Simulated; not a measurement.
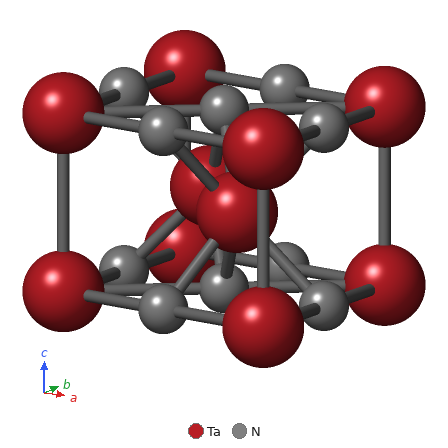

System: TaN, space group P6/mmm (No. 191). The picture shows the cell.

Starting cell:
```yaml
crystal:
  lattice:
    - [5.23928, 0.00000, 0.00000]
    - [-2.61964, 4.53735, 0.00000]
    - [0.00000, 0.00000, 2.90478]
  atoms:
    - { symbol: Ta, position: [0.00000, 0.00000, 0.00000] }
    - { symbol: Ta, position: [0.33333, 0.66667, 0.50000] }
    - { symbol: Ta, position: [0.66667, 0.33333, 0.50000] }
    - { symbol: N, position: [0.50000, 0.00000, 0.00000] }
    - { symbol: N, position: [0.50000, 0.50000, 0.00000] }
    - { symbol: N, position: [0.00000, 0.50000, 0.00000] }
```

Method: energy, stress and cell of a relaxed crystal along a series of strains, atoms and what the cell freedom names relaxed within the symmetry; plane waves with PAW datasets, Γ-centred k mesh; energies extrapolated to zero smearing. Level: r2SCAN, no spin polarisation.

- wave cutoff: 500 eV
- k mesh: 12×12×12
- occupations: Gaussian
- smearing width: 0.1 eV
- strain kind: biaxial in the ab plane
- cell freedom: length and tilt of c free

What does the calculation give for the energy change and volume change against strain? The strain takes the values −6, −4, −2, 0, 2, 4, 6 %.

The energy rises on both sides of the starting structure, which is therefore the lowest of these points. The energy change is 138 meV/atom at strain −6 % and 123 meV/atom at 6 %; the lowest computed point is at strain 0 % (0 meV/atom), in a single well. The volume change rises from −7.80 % at strain −6 % to 9.55 % at 6 %. The solid is metallic at every point.

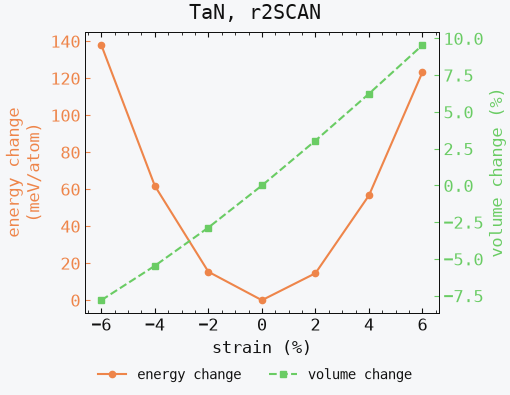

Wall times with 6 atoms in the input: r2SCAN single point, 25 s; r2SCAN cell relaxation (6 runs), 84 s to 2.2 min each. They ran on one thread of Intel Xeon Platinum 8488C (Sapphire Rapids). Launch command: `dft run input.yaml --threads 1 --pin off --max-ram 2560MiB --backend cpu --events-out ev --progress --plain --runs-dir out`. This isn't a like-for-like benchmark. The hosts were shared, so the times are rough. The program was a development build.
